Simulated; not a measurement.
## Geometry relaxation, with input and output: Al15GaAs16 (part 3 of 3)

The same run, continued: Al15GaAs16 (defect cell, 32 atoms in the cell); DFT PBE, scalar-relativistic, plane waves, PAW, no spin polarisation; cutoff 420 eV, 2×2×2 k-mesh, Gaussian smearing of 0.01 eV. The structure derives from a Materials Project entry. It belongs to a series of runs on one base structure; here: Ga on a Al site (a), charge +0, atoms relaxed at the host's cell.

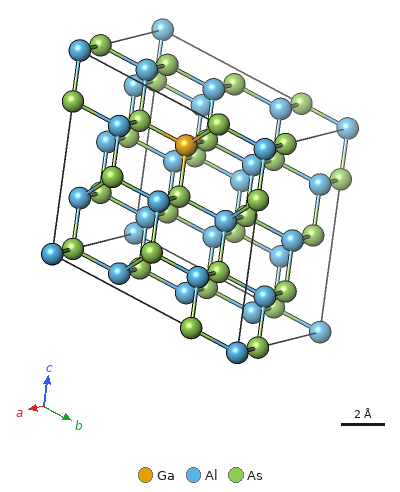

**Figure 1.** The geometry at step 4 of the log (ball-and-stick view of the cell of the calculation, seen slightly off an axis).

### Summary

- outcome: converged
- electrons treated: 298
- free energy: −89559.0712 eV
- Fermi energy: 6.763 eV
- gap on the k-point mesh: 2.23 eV
- final volume: 751.71 Å³
- largest force (length of the vector) at the end: 0.003 eV/Å
- hardware: 4 threads of Intel Xeon @ 2.50GHz (Skylake/Cascade Lake), 32 GiB of memory available, shared host
- wall time: 78 s (CPU time 4.9 min)
- peak memory: 2.7 GiB
